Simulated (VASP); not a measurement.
**Geometry relaxation, with input and output: Ge (part 1 of 3)**

- system: Ge (P6₃/mmc, 4 atoms in the cell)
- method: Kohn-Sham DFT of a periodic cell, vdW-DF-cx, VASP PAW PBE potentials, recommended, no spin polarisation (VASP 6.6.1)

The structure derives from a Materials Project entry. It belongs to a series of runs on one base structure; here: xc = vdW-DF-cx.

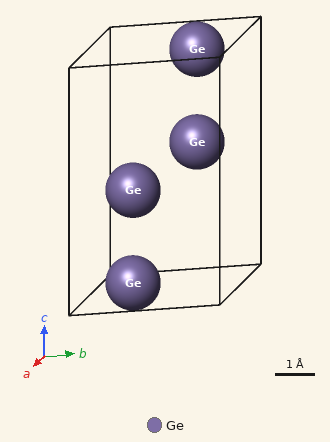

Figure 1. The structure as given in the input (spheres-only view of the cell of the calculation, seen slightly off an axis).

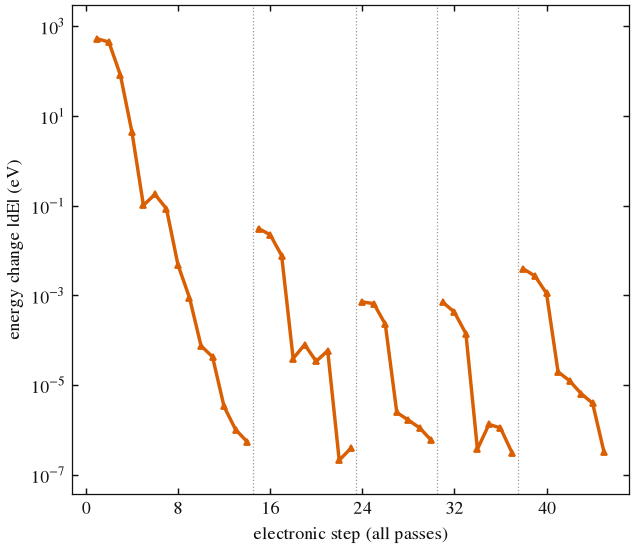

Figure 2. Convergence of the self-consistent field: energy change |dE| against the electronic step. Each stretch between dotted lines is the SCF of one geometry step of a relaxation. The 5 ionic steps take 7 to 14 electronic steps each.

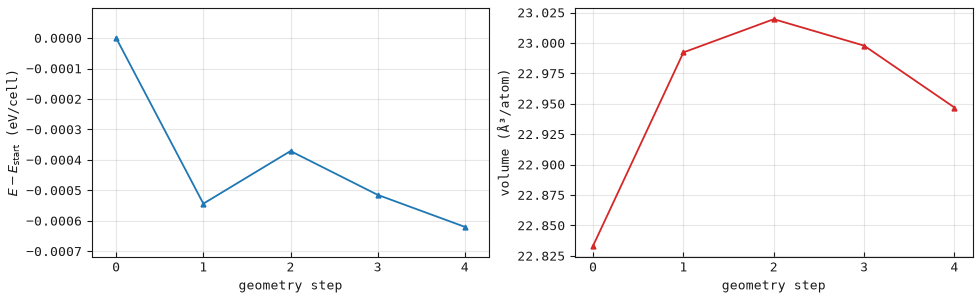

Figure 3. Progress of the relaxation, step by step (steps are counted from 0). The atoms keep their places relative to the cell (all moves are under 0.005 Å). Cell: a = b 3.998 → 4.006 Å (+0.2 %), c 6.599 → 6.606 Å (+0.1 %). Volume +0.5 %. Distances before and after: Ge1–Ge4 2.453 → 2.457 Å. The space group stays P6_3/mmc (No. 194). After 4 geometry steps the energy has fallen by 0.6 meV per cell of the calculation. The largest force component goes from 0.031 to 0.019 eV/Å. (Atoms are counted from 1 in the order of the input.)

These pictures come from the run below.

**INCAR**
```
PREC     = Accurate       # precision mode
ENCUT    = 600            # plane-wave cutoff, eV
EDIFF    = 1E-6           # SCF threshold, eV
ISMEAR   = -1             # smearing method
SIGMA    = 0.05           # smearing width, eV
LREAL    = F              # projectors in reciprocal space
LASPH    = T              # aspherical terms in the spheres
NELM     = 60             # most SCF steps
ALGO     = Fast           # electronic algorithm
ISIF     = 3              # what is computed and relaxed
LWAVE    = F              # write WAVECAR
LCHARG   = F              # write CHGCAR
GGA      = CX             # functional
LUSE_VDW = T            
AGGAC    = 0.0          
IBRION   = 2              # ionic algorithm
NSW      = 60             # ionic steps
EDIFFG   = -0.02          # ionic threshold
```

**KPOINTS**
```
Automatic mesh
0
Gamma
  6 6 3
```

**POSCAR**
```
Ge
1.0
    3.9975858431      0.0000000000      0.0000000000
   -1.9987929216      3.4620108940      0.0000000000
    0.0000000000      0.0000000000      6.5993779500
Ge
4
Direct
    0.3333333333      0.6666666667      0.9370987500
    0.6666666667      0.3333333333      0.4370987500
    0.3333333333      0.6666666667      0.5629012500
    0.6666666667      0.3333333333      0.0629012500
```

Launch command:
```bash
cat potpaw_PBE.64/Ge_d/POTCAR > POTCAR
mpirun -np 1 vasp_std > vasp.out
```

**OSZICAR**
```
N       E                     dE             d eps       ncg     rms          rms(c)
DAV:   1     0.523594181258E+03    0.52359E+03   -0.31392E+04  1084   0.504E+03
DAV:   2     0.806624329976E+02   -0.44293E+03   -0.43569E+03   924   0.893E+02
DAV:   3    -0.858747894719E+00   -0.81521E+02   -0.80869E+02  1064   0.228E+02
DAV:   4    -0.529033060815E+01   -0.44316E+01   -0.44159E+01  1042   0.619E+01
DAV:   5    -0.539258458600E+01   -0.10225E+00   -0.10218E+00  1068   0.104E+01    0.450E+00
RMM:   6    -0.521372508926E+01    0.17886E+00   -0.84153E-02  1032   0.262E+00    0.265E+00
RMM:   7    -0.512792991832E+01    0.85795E-01   -0.16734E-01  1021   0.313E+00    0.212E-01
RMM:   8    -0.513273524070E+01   -0.48053E-02   -0.24761E-02  1041   0.130E+00    0.958E-02
RMM:   9    -0.513362906915E+01   -0.89383E-03   -0.77858E-03  1321   0.644E-01    0.122E-01
RMM:  10    -0.513370494471E+01   -0.75876E-04   -0.58065E-04  1118   0.171E-01    0.105E-01
RMM:  11    -0.513374788481E+01   -0.42940E-04   -0.18896E-04  1037   0.124E-01    0.505E-02
RMM:  12    -0.513375125104E+01   -0.33662E-05   -0.54933E-05  1198   0.520E-02    0.108E-02
RMM:  13    -0.513375228342E+01   -0.10324E-05   -0.86696E-06   788   0.207E-02    0.903E-03
RMM:  14    -0.513375283649E+01   -0.55307E-06   -0.23212E-06   620   0.111E-02
   1 F= -.51337528E+01 E0= -.51328341E+01  d E =-.513375E+01
       N       E                     dE             d eps       ncg     rms          rms(c)
DAV:   1    -0.516470169941E+01   -0.30949E-01   -0.50820E-01  1152   0.110E+01    0.105E+00
RMM:   2    -0.514204755307E+01    0.22654E-01   -0.44664E-02  1041   0.280E+00    0.545E-01
RMM:   3    -0.513427970760E+01    0.77678E-02   -0.20594E-02  1042   0.160E+00    0.909E-02
RMM:   4    -0.513424024519E+01    0.39462E-04   -0.44515E-03  1146   0.597E-01    0.880E-02
RMM:   5    -0.513432061495E+01   -0.80370E-04   -0.93160E-04  1239   0.225E-01    0.824E-02
RMM:   6    -0.513435481798E+01   -0.34203E-04   -0.50052E-04  1027   0.303E-01    0.474E-02
RMM:   7    -0.513429585628E+01    0.58962E-04   -0.11663E-04  1044   0.131E-01    0.166E-02
RMM:   8    -0.513429607017E+01   -0.21389E-06   -0.27007E-05  1102   0.498E-02    0.561E-03
RMM:   9    -0.513429646168E+01   -0.39150E-06   -0.50862E-06   769   0.186E-02
   2 F= -.51342965E+01 E0= -.51335724E+01  d E =-.543625E-03
       N       E                     dE             d eps       ncg     rms          rms(c)
DAV:   1    -0.513501506202E+01   -0.71899E-03   -0.14473E-02  1048   0.183E+00    0.180E-01
RMM:   2    -0.513435542716E+01    0.65963E-03   -0.13010E-03  1041   0.480E-01    0.934E-02
RMM:   3    -0.513412623828E+01    0.22919E-03   -0.59290E-04  1043   0.270E-01    0.160E-02
RMM:   4    -0.513412376474E+01    0.24735E-05   -0.12760E-04  1144   0.101E-01    0.152E-02
RMM:   5    -0.513412544522E+01   -0.16805E-05   -0.24601E-05  1041   0.379E-02    0.134E-02
RMM:   6    -0.513412432995E+01    0.11153E-05   -0.98651E-06   939   0.416E-02    0.731E-03
RMM:   7    -0.513412373911E+01    0.59085E-06   -0.27218E-06   641   0.196E-02
   3 F= -.51341237E+01 E0= -.51334277E+01  d E =-.370903E-03
       N       E                     dE             d eps       ncg     rms          rms(c)
DAV:   1    -0.513483164105E+01   -0.70731E-03   -0.93747E-03  1203   0.147E+00    0.143E-01
RMM:   2    -0.513440621045E+01    0.42543E-03   -0.82061E-04  1041   0.380E-01    0.742E-02
RMM:   3    -0.513426506253E+01    0.14115E-03   -0.37640E-04  1044   0.213E-01    0.131E-02
RMM:   4    -0.513426543910E+01   -0.37657E-06   -0.77920E-05  1140   0.795E-02    0.120E-02
RMM:   5    -0.513426678379E+01   -0.13447E-05   -0.14774E-05   941   0.299E-02    0.942E-03
RMM:   6    -0.513426790352E+01   -0.11197E-05   -0.49214E-06   794   0.286E-02    0.398E-03
RMM:   7    -0.513426758810E+01    0.31541E-06   -0.13728E-06   568   0.136E-02
   4 F= -.51342676E+01 E0= -.51335491E+01  d E =-.514752E-03
       N       E                     dE             d eps       ncg     rms          rms(c)
DAV:   1    -0.513816478352E+01   -0.38969E-02   -0.10222E-01  1382   0.378E+00    0.376E-01
RMM:   2    -0.513545263371E+01    0.27121E-02   -0.69153E-03  1040   0.108E+00    0.203E-01
RMM:   3    -0.513433727202E+01    0.11154E-02   -0.28738E-03  1040   0.550E-01    0.303E-02
RMM:   4    -0.513435719090E+01   -0.19919E-04   -0.60972E-04  1121   0.230E-01    0.253E-02
RMM:   5    -0.513436978225E+01   -0.12591E-04   -0.14924E-04  1193   0.921E-02    0.216E-02
RMM:   6    -0.513437632283E+01   -0.65406E-05   -0.44934E-05  1035   0.870E-02    0.139E-02
RMM:   7    -0.513437234251E+01    0.39803E-05   -0.14990E-05  1031   0.452E-02    0.113E-03
RMM:   8    -0.513437266070E+01   -0.31819E-06   -0.45601E-06   723   0.173E-02
   5 F= -.51343727E+01 E0= -.51335735E+01  d E =-.105073E-03
```

**Parts of OUTCAR**
```
PREC = Accurate
   ENCUT = 600
   EDIFF = 1E-6
   ISMEAR = -1
   LREAL = F
   LASPH = T
   NELM = 60
   ISIF = 3
   GGA = CX
   IBRION = 2
   NSW = 60
   EDIFFG = -0.02

 ion  position               nearest neighbor table
   1  0.333  0.667  0.937-   4 2.45   4 2.45   4 2.45   3 2.47
   2  0.667  0.333  0.437-   3 2.45   3 2.45   3 2.45   4 2.47
   3  0.333  0.667  0.563-   2 2.45   2 2.45   2 2.45   1 2.47
   4  0.667  0.333  0.063-   1 2.45   1 2.45   1 2.45   2 2.47

  LATTYP: Found a hexagonal cell.
 ALAT       =     3.9975858431
 C/A-ratio  =     1.6508408347

  Lattice vectors:

 A1 = (   3.9975858431,   0.0000000000,   0.0000000000)
 A2 = (  -1.9987929216,   3.4620108940,   0.0000000000)
 A3 = (   0.0000000000,   0.0000000000,   6.5993779500)

Analysis of symmetry for initial positions (statically):
=====================================================================
 Subroutine PRICEL returns:
 Original cell was already a primitive cell.

 Routine SETGRP: Setting up the symmetry group for a
 hexagonal supercell.

 Subroutine GETGRP returns: Found 24 space group operations
 (whereof 12 operations were pure point group operations)
 out of a pool of 24 trial point group operations.

The static configuration has the point symmetry D_3d.
 The point group associated with its full space group is D_6h.

Analysis of symmetry for dynamics (positions and initial velocities):
=====================================================================
 Subroutine PRICEL returns:
 Original cell was already a primitive cell.

 Routine SETGRP: Setting up the symmetry group for a
 hexagonal supercell.

 Subroutine GETGRP returns: Found 24 space group operations
 (whereof 12 operations were pure point group operations)
 out of a pool of 24 trial point group operations.

The dynamic configuration has the point symmetry D_3d.
 The point group associated with its full space group is D_6h.

 Subroutine INISYM returns: Found 24 space group operations
 (whereof 12 operations are pure point group operations),
 and found     1 'primitive' translations

----------------------------------------------------------------------------------------

                                     Primitive cell

  volume of cell :      91.3333

  direct lattice vectors                    reciprocal lattice vectors
     3.997585843  0.000000000  0.000000000     0.250150976  0.144424733  0.000000000
    -1.998792922  3.462010894  0.000000000     0.000000000  0.288849467  0.000000000
     0.000000000  0.000000000  6.599377950     0.000000000  0.000000000  0.151529433

  length of vectors
     3.997585843  3.997585843  6.599377950     0.288849467  0.288849467  0.151529433

  position of ions in fractional coordinates (direct lattice)
     0.333333333  0.666666667  0.937098750
     0.666666667  0.333333333  0.437098750
     0.333333333  0.666666667  0.562901250
     0.666666667  0.333333333  0.062901250

  ion indices of the primitive-cell ions
   primitive index   ion index
                 1           1
                 2           2
                 3           3
                 4           4

----------------------------------------------------------------------------------------

 KPOINTS: Automatic mesh

Automatic generation of k-mesh.
 Grid dimensions read from file:
 generate k-points for:    6    6    3

 Generating k-lattice:

  Cartesian coordinates                     Fractional coordinates (reciprocal lattice)
     0.041691829  0.024070789  0.000000000     0.166666667  0.000000000  0.000000000
     0.000000000  0.048141578  0.000000000     0.000000000  0.166666667  0.000000000
     0.000000000  0.000000000  0.050509811     0.000000000  0.000000000  0.333333333

  Length of vectors
     0.048141578  0.048141578  0.050509811

  Shift w.r.t. Gamma in fractional coordinates (k-lattice)
     0.000000000  0.000000000  0.000000000

 Subroutine IBZKPT returns following result:
 ===========================================

 Found     14 irreducible k-points:

 Following reciprocal coordinates:
            Coordinates               Weight
  0.000000  0.000000  0.000000      1.000000
  0.166667 -0.000000  0.000000      6.000000
  0.333333  0.000000  0.000000      6.000000
  0.500000 -0.000000  0.000000      3.000000
  0.166667  0.166667  0.000000      6.000000
  0.333333  0.166667  0.000000     12.000000
  0.333333  0.333333  0.000000      2.000000
  0.000000  0.000000  0.333333      2.000000
  0.166667 -0.000000  0.333333     12.000000
  0.333333  0.000000  0.333333     12.000000
  0.500000 -0.000000  0.333333      6.000000
  0.166667  0.166667  0.333333     12.000000
  0.333333  0.166667  0.333333     24.000000
  0.333333  0.333333  0.333333      4.000000
   k-points           NKPTS =     14   k-points in BZ     NKDIM =     14   number of bands    NBANDS=     33
   number of dos      NEDOS =    301   number of ions     NIONS =      4
   total plane-waves  NPLWV =  55296
   dimension x,y,z NGX =    32 NGY =   32 NGZ =   54
   dimension x,y,z NGXF=    64 NGYF=   64 NGZF=  108
   ions per type =               4
   NGX,Y,Z   is equivalent  to a cutoff of  13.31, 13.31, 13.60 a.u.
   NGXF,Y,Z  is equivalent  to a cutoff of  26.62, 26.62, 27.21 a.u.
 SYSTEM =  unknown system
   PREC   = accura    normal or accurate (medium, high low for compatibility)
   ISTART =      0    job   : 0-new  1-cont  2-samecut
   ICHARG =      2    charge: 1-file 2-atom 10-const
   ISPIN  =      1    spin polarized calculation?
   LNONCOLLINEAR =      F non collinear calculations
   LSORBIT =      F    spin-orbit coupling
   LASPH  =      T    aspherical Exc in radial PAW
   ENCUT  =  600.0 eV  44.10 Ry    6.64 a.u.   7.98  7.98 13.18*2*pi/ulx,y,z
   NELM   =     60;   NELMIN=  2; NELMDL= -5     # of ELM steps
   EDIFF  = 0.1E-05   stopping-criterion for ELM
   LREAL  =      F    real-space projection
   EDIFFG = -.2E-01   stopping-criterion for IOM
   NSW    =     60    number of steps for IOM
   IBRION =      2    ionic relax: 0-MD 1-quasi-New 2-CG
   NFREE  =      1    steps in history (QN), initial steepest desc. (CG)
   ISIF   =      3    stress and relaxation
   ISYM   =      2    0-nonsym 1-usesym 2-fastsym
   POTIM  = 0.5000    time-step for ionic-motion
   TEBEG  =    0.0;   TEEND  =   0.0 temperature during run
   PSTRESS=    0.0 pullay stress
   NELECT =      56.0000    total number of electrons
   NUPDOWN=      -1.0000    fix difference up-down
   EMIN   =  10.00;   EMAX   =-10.00  energy-range for DOS
   EFERMI =   0.00;   METHOD = LEGACY
   ISMEAR =    -1;   SIGMA  =   0.05  broadening in eV -4-tet -1-fermi 0-gaus
   EFERMI_NEDOS =   21; number of points for ismear=-14 and -15
   IALGO  =     68    algorithm
   IMIX   =      4    mixing-type and parameters
     AMIX     =   0.40;   BMIX     =  1.00
     AMIX_MAG =   1.60;   BMIX_MAG =  1.00
  volume/ion in A,a.u.               =      22.83       154.09
  Fermi-wavevector in a.u.,A,eV,Ry     =   1.390789  2.628209 26.317650  1.934293
  Thomas-Fermi vector in A             =   2.514690
   LORBIT       =      0    0 simple, 1 ext, 2 COOP (PROOUT), +10 PAW based schemes
   GGA     = CX    functional components
   LHFCALC =     F    Hartree Fock is set to
   AEXX    =    0.0000 exact exchange contribution
   IVDW_NL    =     1    kernel type
   BPARAM     = 6.3000
   IVDW    =     0    specifies the selected vdW correction
   LEPSILON=     F    determine dielectric tensor
   LRPA    =     F    only Hartree local field effects (RPA)
 conjugate gradient relaxation of ions
 non-spin polarized calculation
 RMM-DIIS sequential band-by-band and
  energy-cutoff  :      600.00
  volume of cell :       91.33
 maximum number of plane-waves:      3063
 NGX is ok and might be reduce to    32
   NGX = 15   NGY = 15   NGZ = 27
```
